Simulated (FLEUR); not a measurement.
# BiTe: 7 runs along one coordinate

System: BiTe (Fm-3m, 2 atoms in the cell).
Method: Kohn-Sham DFT of a periodic cell, PBE, all-electron, no spin polarisation (FLEUR MaX-R8.1 (later development tree)).

The 7 runs differ only in the geometry, by an even scaling of the cell at fixed fractional positions. The structure derives from an entry of the Crystallography Open Database.

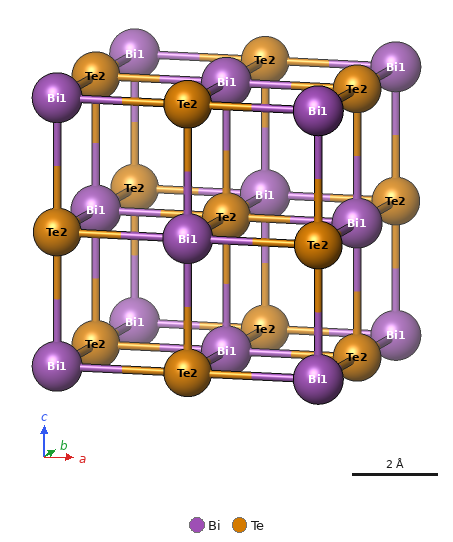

Figure 1. The structure of run 4 (ball-and-stick view of the cell 4 times as large as that of the calculation, set on its symmetry axes, seen slightly off an axis; atoms are numbered from 1 in the order of the input).

## Input of run 4
```
<?xml version="1.0" encoding="UTF-8" standalone="no"?>
<fleurInput fleurInputVersion="0.39">
   <comment>
      BiTe                                                                                                
   </comment>
   <calculationSetup>
      <cutoffs Kmax="4.1" Gmax="12.7" GmaxXC="12.7" numbands="0"/>
      <scfLoop itmax="60" minDistance="0.00001" maxIterBroyd="15" imix="Anderson" alpha="0.05" precondParam="0.0" spinf="2.0" sdNocoIR="T"/>
      <coreElectrons ctail="T" frcor="F" kcrel="0" coretail_lmax="0"/>
      <xcFunctional name="pbe" relativisticCorrections="F"/>
      <magnetism jspins="1"/>
      <soc l_soc="F" theta="0.0" phi="0.0" spav="F"/>
      <expertModes spex="0" secvar="F"/>
      <geometryOptimization l_f="T" forcealpha="1.0" forcemix="BFGS" epsdisp="0.0005" epsforce="0.0002"/>
      <ldaU l_linMix="F" mixParam="0.05" spinf="1.0"/>
   </calculationSetup>
   <cell>
      <bzIntegration valenceElectrons="43.0" mode="hist" fermiSmearingEnergy="0.00183747">
         <kPointListSelection listName="default-1"/>
         <!-- k-points included here -->
         <xi:include xmlns:xi="http://www.w3.org/2001/XInclude" href="kpts.xml"> </xi:include>
      </bzIntegration>
      <!-- symmetry operations included here -->
      <xi:include xmlns:xi="http://www.w3.org/2001/XInclude" href="sym.xml"> </xi:include>
      <bulkLattice scale="1.0">
         <bravaisMatrix>
            <row-1>    0.0000000000000000     6.1132640130809994     6.1132640130809994</row-1>
            <row-2>    6.1132640130809994     0.0000000000000000     6.1132640130809994</row-2>
            <row-3>    6.1132640130809994     6.1132640130809994     0.0000000000000000</row-3>
         </bravaisMatrix>
      </bulkLattice>
   </cell>
   <atomSpecies>
      <species name="Bismuth (Bi)" element="Bi" atomicNumber="83">
         <mtSphere radius="2.66" gridPoints="879" logIncrement="0.015"/>
         <atomicCutoffs lmax="11" lnonsphr="8"/>
         <electronConfig flipSpins="F">
            <coreConfig>(1s1/2) (2s1/2) (2p1/2) (2p3/2) (3s1/2) (3p1/2) (3p3/2) (4s1/2) (3d3/2) (3d5/2) (4p1/2) (4p3/2) (5s1/2) (4d3/2) (4d5/2) (4f5/2) (4f7/2)</coreConfig>
            <valenceConfig>(5p1/2) (5p3/2) (6s1/2) (5d3/2) (5d5/2) (6p1/2) (6p3/2)</valenceConfig>
            <stateOccupation state="(6p1/2)" spinUp="0.500000" spinDown="0.500000"/>
            <stateOccupation state="(6p3/2)" spinUp="1.000000" spinDown="1.000000"/>
         </electronConfig>
         <energyParameters s="6" p="6" d="5" f="5"/>
         <lo type="SCLO" l="1" n="5" eDeriv="0"/>
         <lo type="SCLO" l="1" n="5" eDeriv="1"/>
         <lo type="SCLO" l="0" n="6" eDeriv="2"/>
         <lo type="SCLO" l="2" n="5" eDeriv="2"/>
         <lo type="SCLO" l="3" n="5" eDeriv="2"/>
      </species>
      <species name="Tellurium (Te)" element="Te" atomicNumber="52">
         <mtSphere radius="2.66" gridPoints="879" logIncrement="0.015"/>
         <atomicCutoffs lmax="11" lnonsphr="8"/>
         <electronConfig flipSpins="F">
            <coreConfig>(1s1/2) (2s1/2) (2p1/2) (2p3/2) (3s1/2) (3p1/2) (3p3/2) (4s1/2) (3d3/2) (3d5/2)</coreConfig>
            <valenceConfig>(4p1/2) (4p3/2) (5s1/2) (4d3/2) (4d5/2) (5p1/2) (5p3/2)</valenceConfig>
            <stateOccupation state="(5p1/2)" spinUp="0.666667" spinDown="0.666667"/>
            <stateOccupation state="(5p3/2)" spinUp="1.333333" spinDown="1.333333"/>
         </electronConfig>
         <energyParameters s="5" p="5" d="5" f="4"/>
         <lo type="SCLO" l="1" n="4" eDeriv="0"/>
         <lo type="SCLO" l="1" n="4" eDeriv="1"/>
         <lo type="SCLO" l="2" n="4" eDeriv="0"/>
         <lo type="SCLO" l="2" n="4" eDeriv="1"/>
         <lo type="SCLO" l="0" n="5" eDeriv="2"/>
         <lo type="SCLO" l="3" n="4" eDeriv="2"/>
      </species>
   </atomSpecies>
   <atomGroups>
      <atomGroup species="Bismuth (Bi)">
         <relPos label="                   1">.0000000000 .0000000000 .0000000000</relPos>
         <force calculate="T" relaxXYZ="TTT"/>
      </atomGroup>
      <atomGroup species="Tellurium (Te)">
         <relPos label="                   2">1.000/2.000 1.000/2.000 1.000/2.000</relPos>
         <force calculate="T" relaxXYZ="TTT"/>
      </atomGroup>
   </atomGroups>
   <output dos="F" band="F" slice="F">
      <checks vchk="F" cdinf="F"/>
      <bandDOS minEnergy="-.5*Htr" maxEnergy="0.5*Htr" sigma="0.015" storeEVData="T"/>
      <vacuumDOS vacdos="F" integ="F" star="F" nstars="0" locx1="0.0" locy1="0.0" locx2="0.0" locy2="0.0" nstm="0" tworkf="0.0"/>
      <unfoldingBand unfoldBand="F" supercellX="1" supercellY="1" supercellZ="1"/>
      <plotting iplot="0" polar="F">
         <plot TwoD="T" vec1="  1.0  0.0  0.0" vec2="  0.0  1.0  0.0" vec3="  0.0  0.0  1.0" zero="  0.0  0.0  0.0" file="plot"/>
      </plotting>
      <chargeDensitySlicing numkpt="0" minEigenval="0.0" maxEigenval="0.0" nnne="0" pallst="F"/>
      <specialOutput eonly="F"/>
      <moessbauerParams electricFieldGradient="T" isomerShift="T" coreHyperfine="T" valenceHyperfine="T"/>
      <magneticCircularDichroism mcd="F" energyLo="-10.0" energyUp="0.0"/>
   </output>
  <!-- We include the file relax.xml here to enable relaxations (see documentation) -->
  <xi:include xmlns:xi="http://www.w3.org/2001/XInclude" href="relax.xml"> <xi:fallback/> </xi:include>
</fleurInput>
```

Command:
```bash
inpgen -f crystal.txt -profile fastHighL; fleur_MPI
```

Run 6 has the same physical settings and fractional positions; its lattice vectors (Å) are:
```
   0.000000    3.277571    3.277571
   3.277571    0.000000    3.277571
   3.277571    3.277571    0.000000
```

## Results, with one run withheld

| run | volume per atom (Å³) | free energy per atom, from the lowest run given (meV) |
| --- | --- | --- |
| 1 | 31.824 | 35.65 |
| 2 | 32.501 | 19.28 |
| 3 | 33.178 | 8.27 |
| 4 | 33.855 | 1.98 |
| 5 | 34.532 | 0.00 |
| 6 | 35.209 | ? |
| 7 | 35.886 | 7.21 |

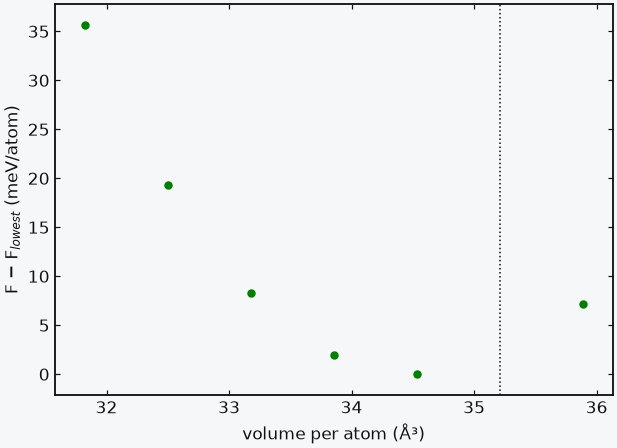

Figure 2. Free energy per atom of the runs given; the dotted line marks run 6.

What should run 6 give?

A cubic polynomial in V^(−2/3) (the Birch–Murnaghan form), fitted to the 6 runs given, misses them by at most 0.02 meV per atom. With x = V^(−2/3) − 0.09606 Å⁻², it reads F = 3.9184 + 4472.9 x + 1.2822e+06 x² + 2.8313e+06 x³ (meV per atom). At run 6 it gives 1.87 meV per atom, and the run itself gives 1.90. The fit has its minimum at 34.530 Å³ per atom, where V d²F/dV² gives 46.5 GPa: the bulk modulus at this level, since symmetry fixes the shape and the positions.

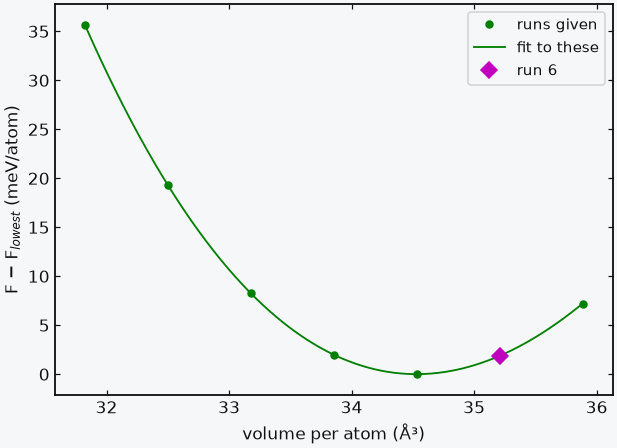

Figure 3. The fit and the withheld run.

## Output (run 6)
```
Welcome to FLEUR        (www.flapw.de)
      MaX-Release 8.1          (www.max-centre.eu)

 ========== k-point set info ==========
 Selected k-point list: default-1
 k-point list type: mesh
 7 x 7 x 7
 Number of k points: 20

 ------------Calculation Setup---------------------------
 Number of MPI-tasks      :            1
 Number of PE/node        :            1
 Number of OMP-threads    :            1
 Most efficient MPI parallelization for:
           1           2           4           5          10          20
 Additional eigenvalue parallelization possible
 Number of basis functions:          645
 Approximate size of matrices (H+S) per k-point:         0.006 GB
 --------------------------------------------------------

 Iteration:     1   Distance:       8.70722993 me/bohr^3

 Iteration:     2   Distance:       8.17289579 me/bohr^3

 Iteration:     3   Distance:       3.11418258 me/bohr^3

 Iteration:     4   Distance:       0.91410277 me/bohr^3

 Iteration:     5   Distance:       0.65879318 me/bohr^3

 Iteration:     6   Distance:       0.09171824 me/bohr^3

 Iteration:     7   Distance:       0.04840689 me/bohr^3

 Iteration:     8   Distance:       0.02994593 me/bohr^3

 Iteration:     9   Distance:       0.00252232 me/bohr^3

 Iteration:    10   Distance:       0.00154667 me/bohr^3

 Iteration:    11   Distance:       0.00026721 me/bohr^3

 Iteration:    12   Distance:       0.00003743 me/bohr^3

 Iteration:    13   Distance:       0.00003069 me/bohr^3

 Iteration:    14   Distance:       0.00000636 me/bohr^3

 ********************************************************************
 Run finished successfully
 Stop message:
   all done
 ********************************************************************
```

Notes: Spin–orbit coupling is left out, which matters for Bi.

Wall times with 2 atoms in the input: PBE equation of state (6 runs), 43 to 51 s each; PBE single point, 72 s. They ran on one thread of Arm Neoverse V1. Each time covers all that its run computed. The hosts were shared with other jobs.
